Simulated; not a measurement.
# What a change does: geometry relaxation on HfN

System: HfN (2 atoms in the cell).
Method of the first run: Kohn-Sham DFT of a periodic cell, PBE, all-electron LAPW, scalar-relativistic, no spin polarisation.

The structure derives from an entry of the Crystallography Open Database. Text and figures count atoms from 1; the logs count them from 0 in places.

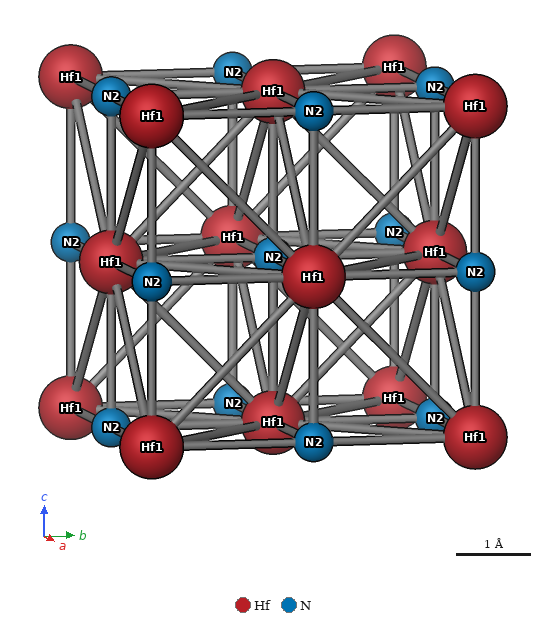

Fig. 1: The structure as given in the input (ball-and-stick view of the cell 4 times as large as that of the calculation, set on its symmetry axes, seen slightly off an axis; atoms are numbered from 1 in the order of the input). Near neighbours in the crystal (not all of them lie inside the picture): Hf has 12 Hf at 3.19 Å and 6 N at 2.26 Å; N has 6 Hf at 2.26 Å.

### Input file, the first run
```yaml
crystal:
  lattice:
    - [0.0, 2.256, 2.256]
    - [2.256, 0.0, 2.256]
    - [2.256, 2.256, 0.0]
  atoms:
    - { symbol: Hf, position: [0.0, 0.0, 0.0] }
    - { symbol: "N", position: [0.5, 0.5, 0.5] }
kpoints:
  mp_grid: { grid: [10, 10, 10] }
scf:
  occupations: { method: fermi_dirac, width: 0.05 }
hamiltonian:
  xc: pbe
  pseudopotentials: { kind: all_electron, lapw: { basis_error: 0.001 } }
output:
  forces: true
  stress: true
relax:
  f_tol: 0.005
  max_steps: 60
  cell: {}
```

Command:
```bash
dft run input.yaml --threads 1 --pin off --max-ram 3072MiB --backend cpu --events-out ev --progress --plain --runs-dir out
```

Hardware: 1 thread of Intel Xeon (Granite Rapids), 16 GiB of memory available, shared host.

### Output, shortened to warnings, some set-up lines, iterations and results (the first run)
```
Basis set: ecut = 367.814533866459 eV, 339 PW (Γ), exchange–correlation at level 2
Symmetry: 48 space group operations
k-points: 47 of 1000
Initial density: superposition of atomic densities (chi_scale 0.1, normalization cell, long waves kept (reshape's long-wave potential 0.00 eV rms))
[...]
SCF iter   1: F=—  HF=-411745.642324 eV  |F-HF|=—  |Δ(HF+E_count)|=         —  Δρ=1.29e-1  dr2=4.94e0  ethr=1.01e-2  ⟨swp⟩=2.0  Hψ=8772  notcnv=0
SCF iter   2: F=—  HF=-411744.713078 eV  |F-HF|=—  |Δ(HF+E_count)|=   9.29e-1  Δρ=8.06e-2  dr2=1.64e0  ethr=1.01e-2  ⟨swp⟩=3.0  Hψ=4222  notcnv=0
SCF iter   3: F=—  HF=-411743.697565 eV  |F-HF|=—  |Δ(HF+E_count)|=    1.02e0  Δρ=1.51e-2  dr2=6.25e-2  ethr=1.27e-4  ⟨swp⟩=2.0  Hψ=7235  notcnv=0
SCF iter   4: F=—  HF=-411743.695801 eV  |F-HF|=—  |Δ(HF+E_count)|=         —  Δρ=1.66e-3  dr2=4.76e-4  ethr=1.27e-4  ⟨swp⟩=2.0  Hψ=4398  notcnv=0
SCF iter   5: F=—  HF=-411743.686636 eV  |F-HF|=—  |Δ(HF+E_count)|=   9.16e-3  Δρ=3.39e-3  dr2=3.59e-3  ethr=9.72e-7  ⟨swp⟩=3.0  Hψ=4641  notcnv=0
[... 25 lines ...]
relax step   4: F+E_penalty+E_count = -411743.69661382 eV  Δ(F+E_penalty+E_count) = -3.850e-6 eV  max|allowed force component| = 1.052e-29 eV/Å  Δτ_max = 0.0000 Å  P = +0.000 …
SCF iter   1: F=—  HF=-411743.696613 eV  |F-HF|=—  |Δ(HF+E_count)|=         —  Δρ=8.67e-6  dr2=1.95e-8  ethr=3.96e-11  ⟨swp⟩=3.1  Hψ=7032  notcnv=0
SCF iter   2: F=-411743.696615 eV  HF=-411743.696615 eV  |F-HF|=2.21e-9  |Δ(HF+E_count)|=   1.38e-6  Δρ=5.50e-6  dr2=7.88e-9  ethr=3.96e-11  ⟨swp⟩=3.0  Hψ=4570  notcnv=0
SCF 5 converged in 2 iterations: F = -411743.696615 eV  dr2 = 7.88e-9
relax step   5: F+E_penalty+E_count = -411743.69661481 eV  Δ(F+E_penalty+E_count) = -9.854e-7 eV  max|allowed force component| = 6.574e-30 eV/Å  Δτ_max = 0.0000 Å  P = -0.000 …
basis re-selected at this cell: Δ(F+E_penalty+E_count) = -9.854e-7 eV, ΔP = -0.000 GPa vs the last step (what re-selecting the basis moved, after the strain that the cell walked since its last selection, with what the two solves' SCF thresholds leave and, on support functions, any second-order …
SCF converged after 2 iterations
Free energy (F): -411743.696615 eV
Harris-Foulkes:  -411743.696615 eV  (|F-HF|=2.21e-9)
Internal energy: -411743.690066 eV  (E = F + TS)
E sigma→0 (E₀):  -411743.693340 eV
Entropy (-TS):   -0.006549 eV (-3.274 meV/atom)
Fermi energy:    23.795551 eV
--- Per-component energies (eV) ---
  E_band       = -4418.045076
  E_kinetic    = 457967.607965
  E_xc         = -8604.954001
  E_electrostatic = -861106.344029  (all electrons and nuclei)
  E_smearing   = -0.006549  (= −TS)
  E_closure    = 0.000000  (closes the sum)
  E_atoms      = -411724.663545  (free atoms, spherical and without spin; not in F)
  Σ components = -411743.696615   (vs F -411743.696615, Δ=0.00e0)
  Basis errors (estimates in eV, not in F): energy 3.5e-4 per atom: plane waves 3.1e-4 (1.8e-4 summed), levels above the bands 6.4e-21, relativity 6.9e-8, radial functions 4.0e-5, core shells 8.6e-7; eigenvalues (radial functions only) 3.1e-6; not estimated: angular momenta, meshes, grids; target …
--- Forces (eV/Å), atoms counted from 1 ---
  atom   1  Hf    -0.00000000     0.00000000    -0.00000000
  atom   2  N      0.00000000    -0.00000000    -0.00000000
  max |Σ_I F_I| component: 5.26e-30 eV/Å
--- Stress (GPa, compression-positive) ---
       -0.000476      -0.000000      -0.000000
       -0.000000      -0.000476      -0.000000
       -0.000000      -0.000000      -0.000476
  P = ⅓ Tr σ = -0.0005 GPa (-0.005 kbar)
--- Relaxed structure (4 steps of the walk, 4 accepted, 1 SCFs on fresh bases) ---
  F+E_penalty+E_count = -411743.69661481 eV   max|allowed force component| = 6.574e-30 eV/Å   (the final SCF, on the basis selected at the relaxed cell)
  cell:  # Å, volume = 23.5236 Å³
    - [1.196616275718727e-33, 2.274177481017236, 2.274177481017236]
    - [2.274177481017236, -1.631315202275132e-33, 2.274177481017236]
    - [2.274177481017236, 2.274177481017236, -4.331066227961249e-34]
  atoms:
    - { symbol: Hf, position: [1.000420724104223e-36, -1.2227364405717447e-36, -3.001262172312428e-36] }
[...]
```

The second run used a changed input.

### The two runs side by side

| quantity | the first run | the second run |
| --- | --- | --- |
| outcome | converged | converged |
| free energy per atom (eV) | −205871.8483 | −205807.6435 |
| energy per atom, smearing taken to zero (eV) | −205871.8467 | −205807.6419 |
| pressure (GPa) | 0.00 | −0.01 |
| volume per atom (Å³) | 11.76 | 11.41 |
| largest force (eV/Å) | 0.000 | 0.000 |
| SCF iterations | 25 | 21 |
| irreducible k-points | 47 | 47 |
| wall time (shared host) | 24 s | 21 s |

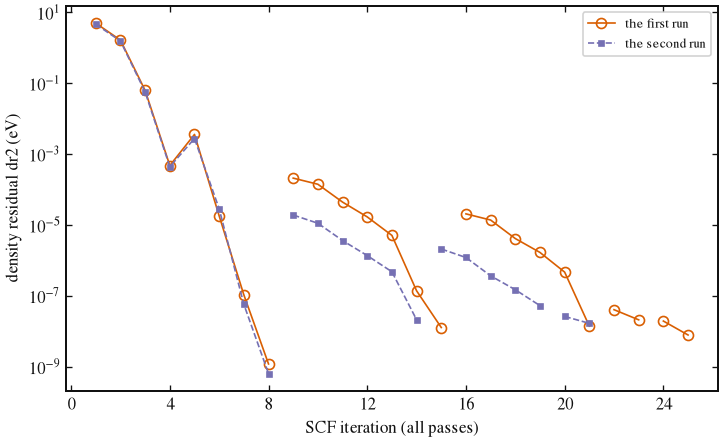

Fig. 2: Convergence of the two runs: density residual dr2 against the SCF iteration. A break in a curve parts two SCF passes. The first run takes 25 iterations in all, and the second run takes 21.

What was changed in the input?

The change (lines with − go, lines with + come):
```diff
-  xc: pbe
+  xc: pbesol
```

The total energies belong to different methods, so their difference says nothing on which is more stable or more accurate. The volume per atom goes from 11.76 to 11.41 Å³. The functional changes from PBE to PBEsol. The SCF takes 21 iterations over all geometry steps against 25.

### Output, shortened to warnings, some set-up lines, iterations and results (the second run)
```
Basis set: ecut = 367.6711583364951 eV, 339 PW (Γ), exchange–correlation at level 2
Symmetry: 48 space group operations
k-points: 47 of 1000
Initial density: superposition of atomic densities (chi_scale 0.1, normalization cell, long waves kept (reshape's long-wave potential 0.00 eV rms))
[...]
SCF iter   1: F=—  HF=-411617.110473 eV  |F-HF|=—  |Δ(HF+E_count)|=         —  Δρ=1.24e-1  dr2=4.59e0  ethr=9.36e-3  ⟨swp⟩=2.0  Hψ=8780  notcnv=0
SCF iter   2: F=—  HF=-411616.260592 eV  |F-HF|=—  |Δ(HF+E_count)|=   8.50e-1  Δρ=7.84e-2  dr2=1.55e0  ethr=9.36e-3  ⟨swp⟩=3.0  Hψ=4223  notcnv=0
SCF iter   3: F=—  HF=-411615.302049 eV  |F-HF|=—  |Δ(HF+E_count)|=   9.59e-1  Δρ=1.45e-2  dr2=5.65e-2  ethr=1.15e-4  ⟨swp⟩=2.0  Hψ=7320  notcnv=0
SCF iter   4: F=—  HF=-411615.295851 eV  |F-HF|=—  |Δ(HF+E_count)|=         —  Δρ=1.51e-3  dr2=4.40e-4  ethr=1.15e-4  ⟨swp⟩=2.0  Hψ=4403  notcnv=0
SCF iter   5: F=—  HF=-411615.287184 eV  |F-HF|=—  |Δ(HF+E_count)|=   8.67e-3  Δρ=2.96e-3  dr2=2.75e-3  ethr=8.98e-7  ⟨swp⟩=3.0  Hψ=4630  notcnv=0
[... 19 lines ...]
relax step   3: F+E_penalty+E_count = -411615.28693292 eV  Δ(F+E_penalty+E_count) = -2.317e-4 eV  max|allowed force component| = 6.327e-31 eV/Å  Δτ_max = 0.0000 Å  P = -0.010 …
SCF iter   1: F=—  HF=-411615.286932 eV  |F-HF|=—  |Δ(HF+E_count)|=         —  Δρ=1.07e-5  dr2=2.63e-8  ethr=5.38e-11  ⟨swp⟩=3.1  Hψ=6761  notcnv=0
SCF iter   2: F=-411615.286933 eV  HF=-411615.286933 eV  |F-HF|=9.95e-9  |Δ(HF+E_count)|=   5.55e-7  Δρ=8.22e-6  dr2=1.68e-8  ethr=5.36e-11  ⟨swp⟩=2.0  Hψ=4199  notcnv=0
SCF 4 converged in 2 iterations: F = -411615.286933 eV  dr2 = 1.68e-8
relax step   4: F+E_penalty+E_count = -411615.28693287 eV  Δ(F+E_penalty+E_count) = +5.064e-8 eV  max|allowed force component| = 8.217e-31 eV/Å  Δτ_max = 0.0000 Å  P = -0.011 …
basis re-selected at this cell: Δ(F+E_penalty+E_count) = +5.064e-8 eV, ΔP = -0.000 GPa vs the last step (what re-selecting the basis moved, after the strain that the cell walked since its last selection, with what the two solves' SCF thresholds leave and, on support functions, any second-order …
SCF converged after 2 iterations
Free energy (F): -411615.286933 eV
Harris-Foulkes:  -411615.286933 eV  (|F-HF|=9.95e-9)
Internal energy: -411615.280663 eV  (E = F + TS)
E sigma→0 (E₀):  -411615.283798 eV
Entropy (-TS):   -0.006270 eV (-3.135 meV/atom)
Fermi energy:    24.357647 eV
--- Per-component energies (eV) ---
  E_band       = -4376.646633
  E_kinetic    = 457785.329850
  E_xc         = -8475.450406
  E_electrostatic = -860925.160107  (all electrons and nuclei)
  E_smearing   = -0.006270  (= −TS)
  E_closure    = 0.000000  (closes the sum)
  E_atoms      = -411595.030029  (free atoms, spherical and without spin; not in F)
  Σ components = -411615.286933   (vs F -411615.286933, Δ=0.00e0)
  Basis errors (estimates in eV, not in F): energy 3.4e-4 per atom: plane waves 3.2e-4 (1.8e-4 summed), levels above the bands 2.5e-21, relativity 3.8e-8, radial functions 2.1e-5, core shells 1.2e-6; eigenvalues (radial functions only) 3.4e-6; not estimated: angular momenta, meshes, grids; target …
--- Forces (eV/Å), atoms counted from 1 ---
  atom   1  Hf     0.00000000     0.00000000    -0.00000000
  atom   2  N      0.00000000     0.00000000     0.00000000
  max |Σ_I F_I| component: 1.68e-30 eV/Å
--- Stress (GPa, compression-positive) ---
       -0.010771      -0.000000      -0.000000
       -0.000000      -0.010771      -0.000000
       -0.000000      -0.000000      -0.010771
  P = ⅓ Tr σ = -0.0108 GPa (-0.108 kbar)
--- Relaxed structure (3 steps of the walk, 3 accepted, 1 SCFs on fresh bases) ---
  F+E_penalty+E_count = -411615.28693287 eV   max|allowed force component| = 8.217e-31 eV/Å   (the final SCF, on the basis selected at the relaxed cell)
  cell:  # Å, volume = 22.8118 Å³
    - [6.496599341941878e-34, 2.2510062429645687, 2.2510062429645687]
    - [2.2510062429645687, 7.0061365452314365e-34, 2.2510062429645687]
    - [2.2510062429645687, 2.2510062429645687, 1.5286116098686772e-34]
  atoms:
    - { symbol: Hf, position: [-7.225260785186363e-37, 7.78105007635605e-37, 9.448417949864358e-37] }
[...]
```

For both runs: Spin–orbit coupling is left out, which matters for Hf. The cell holds an odd number of electrons but the run has no spin polarisation.
